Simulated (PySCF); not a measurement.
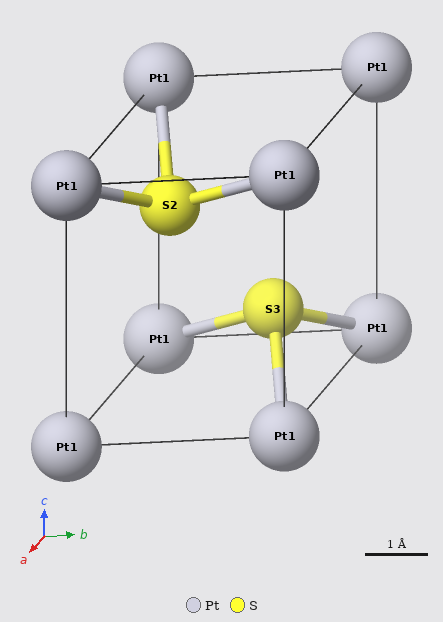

*The structure (ball-and-stick view of the cell of the calculation, seen at an oblique angle; atoms are numbered from 1 in the order of the input). An atom can appear more than once, as a periodic image.*

Near neighbours in the periodic cell (some may lie outside the picture): Pt has 6 S at 2.34 Å; S has 3 Pt at 2.34 Å.

Density-of-states run, with input and output: PtS2 (part 1 of 2)

- system: PtS2 (P-3m1, 3 atoms in the cell)
- method: Kohn-Sham DFT of a periodic cell in Gaussian orbitals, PBEsol, DZVP-MOLOPT-SR/GTH-PBE, no spin polarisation (PySCF 2.14.0)

The structure derives from an entry of the Crystallography Open Database.

The program's output
```
Discarded 0 diffused primitive functions, 0 contracted functions
time reversal: False
k-points in IBZ                         weights
  0:  0.000000,  0.000000,  0.000000    1/405
  1:  0.000000,  0.000000,  0.600000    2/405
  2:  0.000000,  0.000000,  0.800000    2/405
  3:  0.555556,  0.444444,  0.000000    6/405
  4:  0.555556,  0.444444,  0.200000    6/405
  5:  0.555556,  0.444444,  0.400000    6/405
  6:  0.555556,  0.444444,  0.600000    6/405
  7:  0.555556,  0.444444,  0.800000    6/405
  8:  0.666667,  0.333333,  0.000000    6/405
  9:  0.666667,  0.333333,  0.200000    6/405
 10:  0.666667,  0.333333,  0.400000    6/405
 11:  0.666667,  0.333333,  0.600000    6/405
 12:  0.666667,  0.333333,  0.800000    6/405
 13:  0.666667,  0.666667,  0.000000    2/405
 14:  0.666667,  0.666667,  0.600000    4/405
 15:  0.666667,  0.666667,  0.800000    4/405
 16:  0.777778,  0.222222,  0.000000    6/405
 17:  0.777778,  0.222222,  0.200000    6/405
 18:  0.777778,  0.222222,  0.400000    6/405
 19:  0.777778,  0.222222,  0.600000    6/405
 20:  0.777778,  0.222222,  0.800000    6/405
 21:  0.777778,  0.666667,  0.000000    12/405
 22:  0.777778,  0.666667,  0.200000    12/405
 23:  0.777778,  0.666667,  0.400000    12/405
 24:  0.777778,  0.666667,  0.600000    12/405
 25:  0.777778,  0.666667,  0.800000    12/405
 26:  0.777778,  0.777778,  0.000000    6/405
 27:  0.777778,  0.777778,  0.600000    12/405
 28:  0.777778,  0.777778,  0.800000    12/405
 29:  0.888889,  0.111111,  0.000000    6/405
 30:  0.888889,  0.111111,  0.200000    6/405
 31:  0.888889,  0.111111,  0.400000    6/405
 32:  0.888889,  0.111111,  0.600000    6/405
 33:  0.888889,  0.111111,  0.800000    6/405
 34:  0.888889,  0.555556,  0.000000    6/405
 35:  0.888889,  0.555556,  0.600000    12/405
 36:  0.888889,  0.555556,  0.800000    12/405
 37:  0.888889,  0.666667,  0.000000    12/405
 38:  0.888889,  0.666667,  0.200000    12/405
 39:  0.888889,  0.666667,  0.400000    12/405
 40:  0.888889,  0.666667,  0.600000    12/405
 41:  0.888889,  0.666667,  0.800000    12/405
 42:  0.888889,  0.777778,  0.000000    12/405
 43:  0.888889,  0.777778,  0.200000    12/405
 44:  0.888889,  0.777778,  0.400000    12/405
 45:  0.888889,  0.777778,  0.600000    12/405
 46:  0.888889,  0.777778,  0.800000    12/405
 47:  0.888889,  0.888889,  0.000000    6/405
 48:  0.888889,  0.888889,  0.600000    12/405
 49:  0.888889,  0.888889,  0.800000    12/405

******** <class 'pyscf.pbc.scf.smearing.SmearingKsymAdaptedKRKS'> ********
method = SmearingKsymAdaptedKRKS
initial guess = minao
damping factor = 0
level_shift factor = 0
DIIS = <class 'pyscf.scf.diis.CDIIS'>
diis_start_cycle = 1
diis_space = 8
diis_damp = 0
SCF conv_tol = 1e-07
SCF conv_tol_grad = None
SCF max_cycles = 60
direct_scf = True
direct_scf_tol = 1e-13

******** PBC SCF flags ********
N kpts (BZ) = 405
N kpts (IBZ) = 50
Exchange divergence treatment (exxdiv) = ewald
    madelung (= occupied orbital energy shift) = 0.053412052208776
    Total energy shift due to Ewald probe charge = -1/2 * Nelec*madelung = -0.801180783132
DF object = <pyscf.pbc.df.fft.FFTDF object>
XC functionals = pbesol
small_rho_cutoff = 0
Uniform grid, mesh = [33 33 47]
Set gradient conv threshold to 0.000316228
nelec by numeric integration = 30.00000000000111
init E= -137.39857526143
    sigma = 0.00183747  Optimized mu = 0.473181009796  entropy = 0.235429572511
nelec by numeric integration = 30.000000000049635
    Total E(T) = -140.104997912048  Free energy = -140.105430506824  E0 = -140.105214209436
cycle= 1 E= -140.104997912048  delta_E= -2.71  |g|= 6.92  |ddm|= 38.3
    sigma = 0.00183747  Optimized mu = 0.552326927891  entropy = 0.049654692783
nelec by numeric integration = 30.00000000005512
    Total E(T) = -137.048729336066  Free energy = -137.048820575075  E0 = -137.04877495557
cycle= 2 E= -137.048729336066  delta_E= 3.06  |g|= 21.6  |ddm|= 36.5
    sigma = 0.00183747  Optimized mu = 0.403929980521  entropy = 0.00010919136807
nelec by numeric integration = 30.000000000080217
    Total E(T) = -140.455682269984  Free energy = -140.45568247062  E0 = -140.455682370302
cycle= 3 E= -140.455682269984  delta_E= -3.41  |g|= 1.74  |ddm|= 29.3
    sigma = 0.00183747  Optimized mu = 0.431665507425  entropy = 6.58447897873e-05
nelec by numeric integration = 30.0000000000382
    Total E(T) = -140.468222790081  Free energy = -140.468222911068  E0 = -140.468222850574
cycle= 4 E= -140.468222790081  delta_E= -0.0125  |g|=  1.5  |ddm|= 6.05
    sigma = 0.00183747  Optimized mu = 0.42620931947  entropy = 0.00013410799496
nelec by numeric integration = 30.000000000055234
    Total E(T) = -140.485303395406  Free energy = -140.485303641825  E0 = -140.485303518616
cycle= 5 E= -140.485303395406  delta_E= -0.0171  |g|= 0.0653  |ddm|= 2.35
    sigma = 0.00183747  Optimized mu = 0.424894665908  entropy = 0.000136659141379
nelec by numeric integration = 30.0000000000547
    Total E(T) = -140.485341848596  Free energy = -140.485342099703  E0 = -140.48534197415
cycle= 6 E= -140.485341848596  delta_E= -3.85e-05  |g|= 0.0278  |ddm|= 0.166
    sigma = 0.00183747  Optimized mu = 0.424997965027  entropy = 0.000143091708186
nelec by numeric integration = 30.000000000054925
    Total E(T) = -140.485347013425  Free energy = -140.485347276352  E0 = -140.485347144888
cycle= 7 E= -140.485347013425  delta_E= -5.16e-06  |g|= 0.00231  |ddm|= 0.0419
    sigma = 0.00183747  Optimized mu = 0.42500521191  entropy = 0.000142498667664
nelec by numeric integration = 30.000000000054932
    Total E(T) = -140.485347057019  Free energy = -140.485347318856  E0 = -140.485347187938
cycle= 8 E= -140.485347057019  delta_E= -4.36e-08  |g|= 0.00026  |ddm|= 0.00431
    sigma = 0.00183747  Optimized mu = 0.425003996725  entropy = 0.000142777576824
```

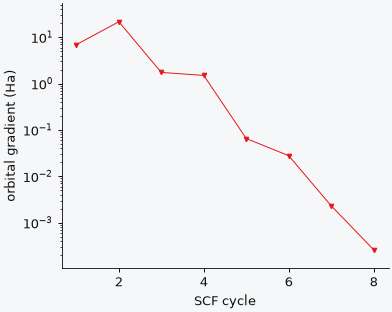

*Convergence of the self-consistent field: orbital gradient against the SCF cycle.*

The residual comes down, with one marked jump up, by a factor of about 3, at step 2.

```
nelec by numeric integration = 30.000000000054936
    Total E(T) = -140.485347051708  Free energy = -140.485347314058  E0 = -140.485347182883
Extra cycle  E= -140.485347051708  delta_E= 5.31e-09  |g|= 0.000867  |ddm|= 0.00151
converged SCF energy = -140.485347051708
levels (eV)
k  0.0000  0.0000  0.0000   -88.032 -43.018 -43.018 -42.789 -4.603 -1.245 3.891 3.891 4.081 7.038 7.038 9.323 9.881 9.881 11.036 13.549 13.549 16.785 16.796 19.604
k  0.0000  0.0000  0.6000   -88.032 -43.018 -43.018 -42.789 -4.361 -1.866 3.908 3.908 5.240 7.016 7.016 8.680 9.718 9.718 10.244 13.985 13.985 17.300 18.419 19.016
k  0.0000  0.0000  0.8000   -88.032 -43.018 -43.018 -42.789 -4.519 -1.486 3.897 3.897 4.489 7.029 7.029 9.167 9.817 9.817 10.657 13.711 13.711 16.964 17.418 19.370
k  0.5556  0.4444  0.0000   -88.033 -43.040 -43.024 -42.786 -2.673 -2.178 3.471 4.777 5.695 6.411 7.230 7.733 8.073 8.275 8.873 12.832 13.908 16.542 18.556 19.951
k  0.5556  0.4444  0.2000   -88.034 -43.040 -43.024 -42.786 -2.597 -2.246 3.435 4.756 5.912 6.001 7.228 7.765 8.148 8.511 8.777 13.383 13.692 16.298 18.338 20.624
k  0.5556  0.4444  0.4000   -88.033 -43.040 -43.024 -42.786 -2.625 -2.163 3.273 4.702 5.497 6.182 7.305 7.831 8.246 8.380 9.524 13.260 13.482 16.381 18.359 20.636
k  0.5556  0.4444  0.6000   -88.033 -43.040 -43.024 -42.786 -2.698 -2.064 3.210 4.688 5.284 6.437 7.357 7.868 8.228 8.243 9.875 13.102 13.196 16.313 18.255 20.748
k  0.5556  0.4444  0.8000   -88.033 -43.040 -43.024 -42.786 -2.723 -2.079 3.333 4.733 5.386 6.575 7.319 7.824 8.110 8.168 9.455 12.793 13.578 16.299 18.143 21.094
k  0.6667  0.3333  0.0000   -88.033 -43.035 -43.022 -42.786 -3.283 -1.926 4.157 4.622 5.439 5.570 6.740 7.794 8.960 9.050 9.716 12.743 13.651 16.580 19.160 20.400
k  0.6667  0.3333  0.2000   -88.033 -43.035 -43.022 -42.786 -3.184 -2.064 4.155 4.633 5.201 5.980 6.694 7.913 8.944 9.005 9.290 13.318 13.621 16.664 18.864 20.759
k  0.6667  0.3333  0.4000   -88.033 -43.035 -43.022 -42.786 -3.064 -2.184 3.910 4.596 4.982 6.374 6.727 8.033 8.852 9.139 9.778 12.957 13.227 16.685 18.765 20.701
k  0.6667  0.3333  0.6000   -88.033 -43.035 -43.022 -42.786 -3.121 -2.086 3.768 4.564 4.907 6.405 6.790 7.943 9.072 9.185 10.486 12.177 13.017 16.388 18.653 20.777
k  0.6667  0.3333  0.8000   -88.033 -43.035 -43.022 -42.786 -3.251 -1.931 3.885 4.580 5.073 6.056 6.800 7.838 9.065 9.158 10.436 12.066 13.269 16.351 18.556 21.430
k  0.6667  0.6667  0.0000   -88.033 -43.034 -43.034 -42.785 -2.252 -2.252 4.068 4.595 4.595 6.440 6.440 7.388 8.296 9.554 9.554 12.095 12.095 16.778 19.448 20.956
k  0.6667  0.6667  0.6000   -88.034 -43.034 -43.034 -42.785 -2.234 -2.234 4.353 4.388 4.388 6.614 6.614 7.398 7.599 9.210 9.210 13.214 13.214 18.248 20.476 20.476
k  0.6667  0.6667  0.8000   -88.033 -43.034 -43.034 -42.785 -2.245 -2.245 4.168 4.512 4.512 6.511 6.511 7.393 8.028 9.402 9.402 12.514 12.514 17.344 19.715 20.838
k  0.7778  0.2222  0.0000   -88.033 -43.027 -43.020 -42.787 -3.953 -1.628 4.304 4.316 4.758 6.014 6.702 8.096 9.643 9.696 10.640 12.589 13.391 17.118 18.788 20.339
k  0.7778  0.2222  0.2000   -88.033 -43.027 -43.020 -42.787 -3.867 -1.796 4.170 4.325 5.066 6.133 6.652 8.191 9.602 9.639 10.132 12.768 13.592 17.465 18.896 19.956
k  0.7778  0.2222  0.4000   -88.033 -43.027 -43.020 -42.787 -3.715 -2.040 3.957 4.316 5.435 6.230 6.647 8.228 9.581 9.701 10.292 12.432 13.360 17.264 19.011 20.229
k  0.7778  0.2222  0.6000   -88.033 -43.027 -43.020 -42.787 -3.727 -2.008 3.894 4.290 5.457 6.132 6.692 8.152 9.799 9.820 10.678 12.170 13.019 16.776 18.909 20.788
k  0.7778  0.2222  0.8000   -88.033 -43.027 -43.020 -42.787 -3.881 -1.746 3.992 4.283 5.245 5.911 6.725 8.094 9.771 9.783 11.103 12.116 13.038 16.748 18.682 21.075
k  0.7778  0.6667  0.0000   -88.033 -43.037 -43.029 -42.786 -2.446 -2.198 3.878 4.630 5.120 6.243 6.479 7.629 8.142 8.838 10.002 12.214 12.588 16.823 19.205 20.432
k  0.7778  0.6667  0.2000   -88.033 -43.037 -43.029 -42.786 -2.381 -2.251 3.860 4.592 5.113 6.228 6.544 7.625 7.984 9.002 9.680 12.489 12.947 17.221 19.521 20.386
k  0.7778  0.6667  0.4000   -88.034 -43.037 -43.029 -42.786 -2.362 -2.239 3.790 4.455 5.209 6.229 6.599 7.642 7.835 9.129 9.360 12.904 13.474 17.731 19.534 20.989
k  0.7778  0.6667  0.6000   -88.034 -43.037 -43.029 -42.786 -2.421 -2.174 3.776 4.417 5.208 6.311 6.562 7.658 7.875 8.897 9.592 12.923 13.370 17.661 19.754 20.303
k  0.7778  0.6667  0.8000   -88.033 -43.037 -43.029 -42.786 -2.460 -2.162 3.833 4.519 5.146 6.337 6.478 7.644 8.057 8.807 9.946 12.260 12.981 17.202 19.541 20.222
k  0.7778  0.7778  0.0000   -88.033 -43.036 -43.026 -42.786 -2.944 -2.032 4.342 4.709 5.011 5.869 6.315 7.790 8.442 8.851 10.559 12.165 13.007 17.079 19.537 19.638
k  0.7778  0.7778  0.6000   -88.033 -43.036 -43.026 -42.786 -2.765 -2.202 4.169 4.230 5.237 6.052 6.522 7.843 8.654 9.081 9.827 12.634 13.144 17.670 19.134 20.623
k  0.7778  0.7778  0.8000   -88.033 -43.036 -43.026 -42.786 -2.886 -2.086 4.274 4.472 5.120 5.981 6.389 7.811 8.478 8.995 10.222 12.322 13.112 17.369 19.511 19.806
k  0.8889  0.1111  0.0000   -88.032 -43.021 -43.019 -42.788 -4.432 -1.358 4.006 4.030 4.249 6.788 6.910 8.785 9.887 9.912 11.088 12.956 13.427 17.382 17.490 19.293
k  0.8889  0.1111  0.2000   -88.032 -43.021 -43.019 -42.788 -4.349 -1.572 3.929 4.021 4.696 6.793 6.882 8.818 9.670 9.782 10.913 12.871 13.747 17.563 17.913 19.437
k  0.8889  0.1111  0.4000   -88.032 -43.021 -43.019 -42.788 -4.191 -1.913 3.887 4.026 5.366 6.762 6.868 8.835 9.059 9.766 10.829 13.028 13.799 17.724 18.284 19.450
```
